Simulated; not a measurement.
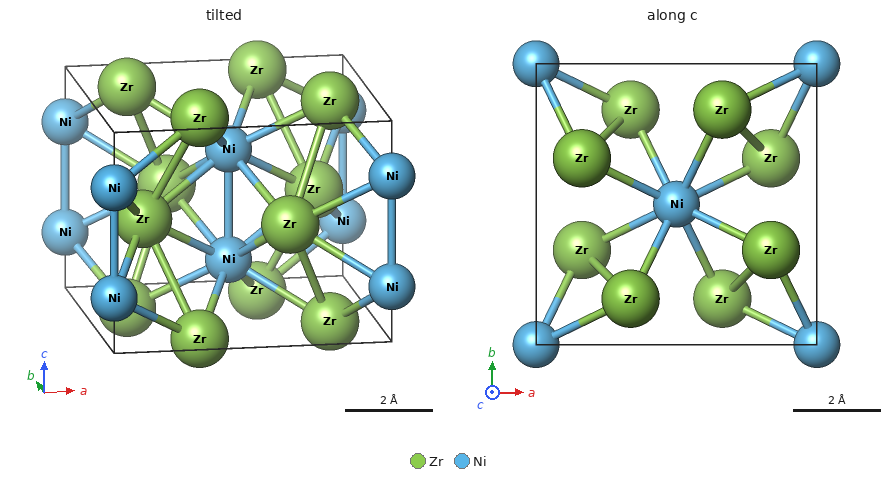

Ball-and-stick representation of a periodic structure, projected slightly off an axis and along the c axis. The conventional unit cell is drawn as a box. Cell: a = 6.50 Å, b = 6.50 Å, c = 5.24 Å, α = 90.00°, β = 90.00°, γ = 90.00°.

Origin of the cell: a structure as deposited in the Crystallography Open Database. Earlier steps of the study may have refined or changed the cell and positions. It was run through an electronic-structure code as a DFT input.

> In words:

The compound is Zr₂Ni. Space group I4/mcm (No. 140), lattice body-centred tetragonal. There are 12 atoms in the cell: 8 Zr, 4 Ni. Each Zr atom is coordinated by four Ni and three Zr (about 2.8 Å to Ni, 3.0 to 3.1 Å to Zr). Ni bonds to eight Zr and two Ni (about 2.8 Å to Zr, 2.6 Å to Ni). Not all metal-metal contacts are counted. The bonds build a three-dimensional framework.

All computed values are from the program, DFT PBE, scalar-relativistic, plane waves, PAW. Settings: a basis cut at 420 eV, k-points about 0.15 Å⁻¹ apart, Gaussian smearing of 0.1 eV, no spin polarisation (a spin-restricted run, not always the ground state).

> What is the band gap, if any?

A metal: bands cross the Fermi level.

> What does a Bader analysis give?

Zr +0.66 e; Ni -1.31 e.

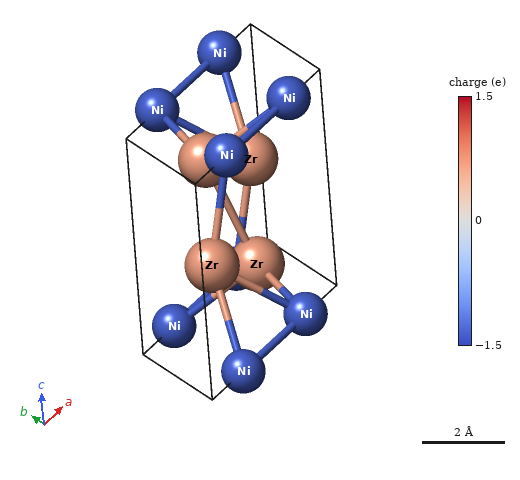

The atoms coloured by those charges. The run's cell of 6 atoms is drawn in a reduced setting, so axes and origin can differ from the first picture.

> Has the structure come to rest?

Yes. All forces vanish to within 0.01 eV/Å. The pressure is 0.0 GPa, close to zero.

Time and hardware: the PBE single point behind this (6 atoms in its input) took 1.8 min of wall time on one thread (processor not recorded). The command was `dft run input.yaml --threads 1 --pin off --max-ram 2560MiB --backend cpu --events-out ev --progress --plain --runs-dir out`. The program was a development build.
